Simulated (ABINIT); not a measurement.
# Electronic-structure run of Nb (part 3 of 3)

Nb (Im-3m, 1 atom in the cell); Kohn-Sham DFT of a periodic cell, SOGGA, JTH PAW PBE v2.0, no spin polarisation (ABINIT 10.8.3); cutoff 408.17 eV, 11×11×11 k-mesh, fermi-dirac of 0.05 eV. The structure derives from an entry of the Crystallography Open Database.

Geometry of the input (Å; fractional positions):
```
-1.6640  1.6640  1.6640
1.6640  -1.6640  1.6640
1.6640  1.6640  -1.6640
Nb 0.0000  0.0000  0.0000
```

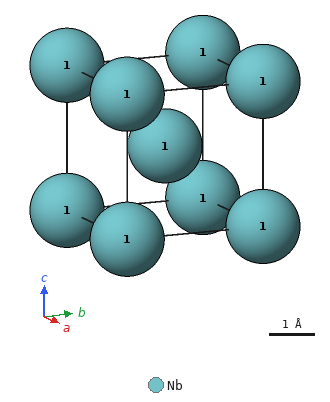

**Figure 1.** The structure (spheres-only view of the cell 2 times as large as that of the calculation, set on its symmetry axes, seen slightly off an axis; atoms are numbered from 1 in the order of the input).

## Output, continued
```
 cartesian coordinates (angstrom) at end:
    1      0.00000000000000     0.00000000000000     0.00000000000000
 length scales=  5.446277507600  5.446277507600  5.446277507600 bohr
              =  2.882045939320  2.882045939320  2.882045939320 angstroms
 Eigenvalues (   eV  ) for nkpt=  30  k points:
 kpt#   1, nband= 15, wtk=  1.00000, kpt=  0.0000  0.0000  0.0000 (reduced coord)
 -40.81320  -16.18682  -16.18682  -16.18682    7.51808   13.85556   13.85556   13.85556
  16.68955   16.68955   27.52612   27.52612   27.52612   38.11349   38.11349
 kpt#   2, nband= 15, wtk=  1.00000, kpt=  0.0714 -0.0714  0.0714 (reduced coord)
 -40.79117  -16.27891  -16.22726  -16.22726    7.92405   13.81624   13.81624   14.04098
  16.09327   16.89669   28.08540   28.22870   28.22870   34.63371   38.79662
 kpt#   3, nband= 15, wtk=  1.00000, kpt=  0.1429 -0.1429  0.1429 (reduced coord)
 -40.73141  -16.50872  -16.34522  -16.34522    9.01032   13.82382   13.82382   14.58357
  14.71359   17.41216   29.31503   30.08033   30.08033   30.63472   38.55688
 kpt#   4, nband= 15, wtk=  1.00000, kpt=  0.2143 -0.2143  0.2143 (reduced coord)
 -40.64875  -16.76549  -16.51811  -16.51811   10.36568   13.16090   14.11545   14.11545
  15.44104   17.90499   28.19494   30.63097   31.79755   31.79755   36.63143
 kpt#   5, nband= 15, wtk=  1.00000, kpt=  0.2857 -0.2857  0.2857 (reduced coord)
 -40.56253  -16.95546  -16.71308  -16.71308   11.20799   11.77727   14.85743   14.85743
  16.52508   18.32536   28.12611   30.04077   30.04077   31.81191   38.60578
 kpt#   6, nband= 15, wtk=  1.00000, kpt=  0.3571 -0.3571  0.3571 (reduced coord)
 -40.49003  -17.04491  -16.89077  -16.89077   10.72088   10.91688   16.10328   16.10328
  17.67309   19.51130   26.89232   26.89232   29.88295   32.78156   36.83391
 kpt#   7, nband= 15, wtk=  1.00000, kpt=  0.4286 -0.4286  0.4286 (reduced coord)
 -40.44323  -17.06281  -17.01629  -17.01629   10.06493   10.17783   17.76036   17.76036
  18.60756   21.28617   23.93557   23.93557   31.83813   33.43986   33.76697
 kpt#   8, nband= 15, wtk=  1.00000, kpt=  0.5000 -0.5000  0.5000 (reduced coord)
 -40.42724  -17.06124  -17.06124  -17.06124    9.84312    9.84312   18.98079   18.98079
  18.98079   22.26587   22.26587   22.26587   31.54276   33.67727   33.67727
 kpt#   9, nband= 15, wtk=  1.00000, kpt=  0.4000 -0.4000  0.5000 (reduced coord)
 -40.44250  -17.10072  -17.01771  -16.98188   10.08168   10.15551   17.46867   17.65046
  19.04774   22.17661   23.04027   23.76674   32.38127   33.15130   33.57511
 kpt#  10, nband= 15, wtk=  1.00000, kpt=  0.3000 -0.3000  0.5000 (reduced coord)
 -40.48254  -17.20260  -16.90253  -16.77319   10.61373   11.06063   15.26795   15.73898
  19.22737   21.71452   23.94375   25.93732   31.27769   32.36515   36.21247
 kpt#  11, nband= 15, wtk=  1.00000, kpt=  0.2000 -0.2000  0.5000 (reduced coord)
 -40.53162  -17.32602  -16.75627  -16.50675   10.70464   12.46736   13.45146   15.09201
  19.45944   20.55110   24.57967   27.79583   28.81176   32.41720   38.39403
 kpt#  12, nband= 15, wtk=  1.00000, kpt=  0.1000 -0.1000  0.5000 (reduced coord)
 -40.57106  -17.42333  -16.63541  -16.28421   10.12017   12.27839   14.21550   15.99384
  18.79044   19.65600   24.99252   26.23256   29.16873   33.39334   38.02841
 kpt#  13, nband= 15, wtk=  1.00000, kpt=  0.0000  0.0000  0.5000 (reduced coord)
 -40.58614  -17.46045  -16.58899  -16.19740    9.80741   11.87359   15.57760   16.71596
  17.38696   19.73284   24.92422   25.21092   29.72379   34.13721   37.62221
 kpt#  14, nband= 15, wtk=  1.00000, kpt=  0.0000  0.0000  0.4000 (reduced coord)
 -40.60830  -17.34682  -16.55204  -16.19619    9.89647   12.02648   14.66947   16.70774
  17.23890   18.80679   25.50851   26.17954   31.12170   35.06191   35.80951
 kpt#  15, nband= 15, wtk=  1.00000, kpt=  0.0000  0.0000  0.3000 (reduced coord)
 -40.66576  -17.04146  -16.45342  -16.19368    9.80029   12.45431   13.51121   16.36844
  16.95631   17.00016   26.91892   28.23353   32.80047   34.29466   34.98695
 kpt#  16, nband= 15, wtk=  1.00000, kpt=  0.0000  0.0000  0.2000 (reduced coord)
 -40.73581  -16.64842  -16.32848  -16.18987    8.91078   13.05339   13.46572   15.34183
  16.10080   16.75929   28.04202   29.44391   30.10083   33.90943   35.52797
 kpt#  17, nband= 15, wtk=  1.00000, kpt=  0.0000  0.0000  0.1000 (reduced coord)
 -40.79179  -16.31633  -16.22551  -16.18688    7.91289   13.61607   13.78264   14.23919
  16.36387   16.69465   27.82857   28.21614   28.36153   35.69332   36.95505
 kpt#  18, nband= 15, wtk=  1.00000, kpt=  0.0000  0.0000  0.0000 (reduced coord)
 -40.81320  -16.18682  -16.18682  -16.18682    7.51808   13.85556   13.85556   13.85556
  16.68955   16.68955   27.52612   27.52612   27.52612   38.11349   38.11349
 kpt#  19, nband= 15, wtk=  1.00000, kpt=  0.0417  0.0417  0.0417 (reduced coord)
 -40.79101  -16.33259  -16.20130  -16.20130    7.92862   13.65123   13.65123   14.33126
  16.53269   16.53269   27.80335   28.31721   28.31721   36.39997   36.39997
 kpt#  20, nband= 15, wtk=  1.00000, kpt=  0.0833  0.0833  0.0833 (reduced coord)
 -40.73384  -16.68053  -16.25235  -16.25235    9.00362   13.05610   13.05610   15.75507
  16.47248   16.47248   28.62814   29.26470   29.26470   35.02664   35.84289
 kpt#  21, nband= 15, wtk=  1.00000, kpt=  0.1250  0.1250  0.1250 (reduced coord)
 -40.66386  -17.02660  -16.34663  -16.34663   10.40994   12.39578   12.39578   16.73680
  16.73680   18.01264   28.47342   28.47342   29.99971   30.47632   38.31362
 kpt#  22, nband= 15, wtk=  1.00000, kpt=  0.1667  0.1667  0.1667 (reduced coord)
 -40.60625  -17.19500  -16.48609  -16.48609   11.79135   12.03257   12.03257   17.11795
  17.11795   20.68522   26.35836   27.18877   27.18877   31.91222   37.11028
 kpt#  23, nband= 15, wtk=  1.00000, kpt=  0.2083  0.2083  0.2083 (reduced coord)
 -40.57548  -17.11200  -16.65758  -16.65758   12.06410   12.06410   12.62899   17.40977
  17.40977   22.92040   23.75679   26.09506   26.09506   34.35380   37.61277
 kpt#  24, nband= 15, wtk=  1.00000, kpt=  0.2500  0.2500  0.2500 (reduced coord)
 -40.56854  -16.83247  -16.83247  -16.83247   12.37251   12.37251   12.37251   17.51590
  17.51590   22.59437   25.13606   25.13606   25.13606   37.30288   37.30303
 kpt#  25, nband= 15, wtk=  1.00000, kpt=  0.2917  0.1250  0.2917 (reduced coord)
 -40.56877  -16.97876  -16.97876  -16.51497   11.57615   12.67668   12.67668   17.39853
  17.39853   22.91361   24.40230   24.40230   27.22529   35.30187   35.30187
 kpt#  26, nband= 15, wtk=  1.00000, kpt=  0.3333  0.0000  0.3333 (reduced coord)
 -40.55765  -17.07187  -17.07187  -16.34817   11.34770   12.59336   12.59336   17.15167
  17.15167   23.32602   24.25414   24.25414   30.07220   33.38595   33.38595
 kpt#  27, nband= 15, wtk=  1.00000, kpt=  0.3750 -0.1250  0.3750 (reduced coord)
 -40.52660  -17.10603  -17.10603  -16.42863   11.89695   11.89695   12.23249   17.19963
  17.19963   23.65531   24.38102   24.38102   32.24681   32.24681   33.19252
 kpt#  28, nband= 15, wtk=  1.00000, kpt=  0.4167 -0.2500  0.4167 (reduced coord)
 -40.48225  -17.09651  -17.09651  -16.68768   10.91079   10.91079   14.24904   17.72400
  17.72400   23.80476   23.90778   23.90778   32.36179   32.36179   34.55249
 kpt#  29, nband= 15, wtk=  1.00000, kpt=  0.4583 -0.3750  0.4583 (reduced coord)
 -40.44295  -17.07302  -17.07302  -16.95174   10.13112   10.13112   17.00935   18.50701
  18.50701   22.87863   22.87863   23.29885   32.69961   33.21555   33.21555
 kpt#  30, nband= 15, wtk=  1.00000, kpt=  0.5000 -0.5000  0.5000 (reduced coord)
 -40.42724  -17.06124  -17.06124  -17.06124    9.84312    9.84312   18.98079   18.98079
  18.98079   22.26587   22.26587   22.26587   31.54276   33.67727   33.67727

== END DATASET(S) ==============================================================
================================================================================

 -outvars: echo values of variables after computation  --------
            acell      5.4462775076E+00  5.4462775076E+00  5.4462775076E+00 Bohr
           etotal1    -5.7475459065E+01
            fcart1    -0.0000000000E+00 -0.0000000000E+00 -0.0000000000E+00
            rprim     -5.7735026920E-01  5.7735026920E-01  5.7735026920E-01
                       5.7735026920E-01 -5.7735026920E-01  5.7735026920E-01
                       5.7735026920E-01  5.7735026920E-01 -5.7735026920E-01
           strten1     3.4329777955E-04  3.4329777955E-04  3.4329777955E-04
                       0.0000000000E+00  0.0000000000E+00  0.0000000000E+00
 Calculation completed.
```

Time and hardware: the SOGGA band structure behind this took 9.3 s of wall time on one thread of Arm Neoverse V2. Launch command: `abinit run.abi > log 2>&1`. The host was shared with other jobs.
